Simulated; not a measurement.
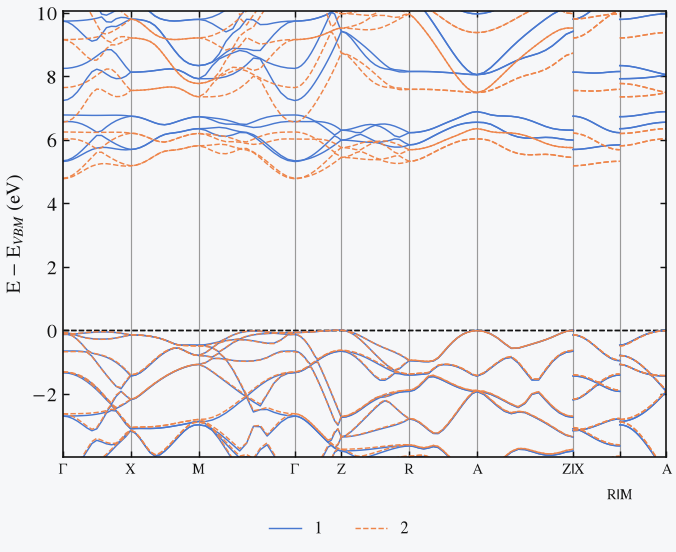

Band structures of HfO₂, space group P4_2/nmc (No. 137), 6 atoms in the cell (a = 3.558 Å, c = 5.172 Å (tetragonal axes)), by two methods on the same cell. Each is counted from its own valence-band top.

Which curve is which? The methods: r2SCAN, PBE.

Answer. 1 is r2SCAN; 2 is PBE. r2SCAN gives a gap of 5.31 eV along the path and PBE gives a gap of 4.77 eV along the path.

Settings. r2SCAN: built-in PAW, no spin polarisation, no spin-orbit coupling, 8×8×5 k mesh, 500 eV cutoff, Fermi-Dirac smearing of 0.05 eV. PBE: built-in PAW, no spin polarisation, no spin-orbit coupling, 6×6×5 k mesh, 420 eV cutoff, Fermi-Dirac smearing of 0.05 eV.

The cell is at 4 GPa in r2SCAN and 10 GPa in PBE. Spin-orbit coupling is left out, which matters for Hf. LDA, GGA and most meta-GGA functionals understate gaps. r2SCAN: the PAW data sets were made with another functional. The usual form of HfO2 is monoclinic. Most measured crystals of this composition in the Crystallography Open Database have another space group (No. 14).

Wall times with 6 atoms in the input: PBE band structure, 4.7 s on 2 threads of Intel Xeon Platinum 8581C (Emerald Rapids); r2SCAN band structure, 44 s on 2 threads of Intel Xeon at 2.5 GHz (Skylake/Cascade Lake). This isn't a like-for-like benchmark. The hosts were shared, and the program was a development build.
